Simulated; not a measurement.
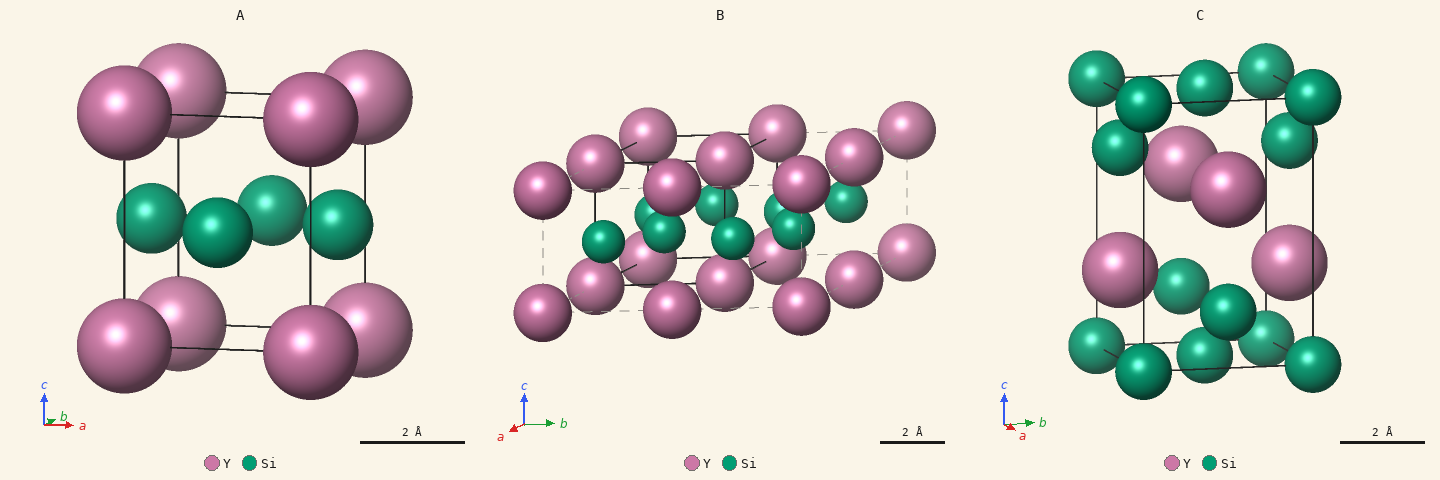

Three structures of YSi$_{2}$, each relaxed to rest (conventional cells in solid outline, small ones repeated, each panel with its own scale). Method: DFT PBE, scalar-relativistic, plane waves, PAW, without spin polarisation.

### What are the structures shown?

A: 3 atoms a cell on a primitive tetragonal lattice, P4/mmm; B: AlB₂ type, P6/mmm; C: 6 atoms a cell on a primitive tetragonal lattice, P4/nmm.

### Which of these is lowest in energy, and how far above it do the others lie?

B, then A (+169 meV/atom) and C (+251 meV/atom), energies at zero smearing.

### Collect the results in a table.

| panel | structure | E − E(lowest) (meV/atom) | volume (Å³/atom) | gap (eV) |
| --- | --- | --- | --- | --- |
| B | P6/mmm | 0 | 19.2 | metal |
| A | P4/mmm | 169 | 21.2 | metal |
| C | P4/nmm | 251 | 19.4 | metal |

Some of these may be structure types tried for this composition rather than known phases, and the most stable form need not be among them. Gaps are taken on the k-mesh, the band path or extra points of each run.

Run times: 3 timed runs behind this (PBE cell relaxation; inputs of 3 to 6 atoms) needed 4.9 to 82 s of wall time each, on 1 to 4 threads of Arm Neoverse V2 or Intel Xeon 6975P-C (Granite Rapids). The hosts were shared with other jobs. The program was a development build.
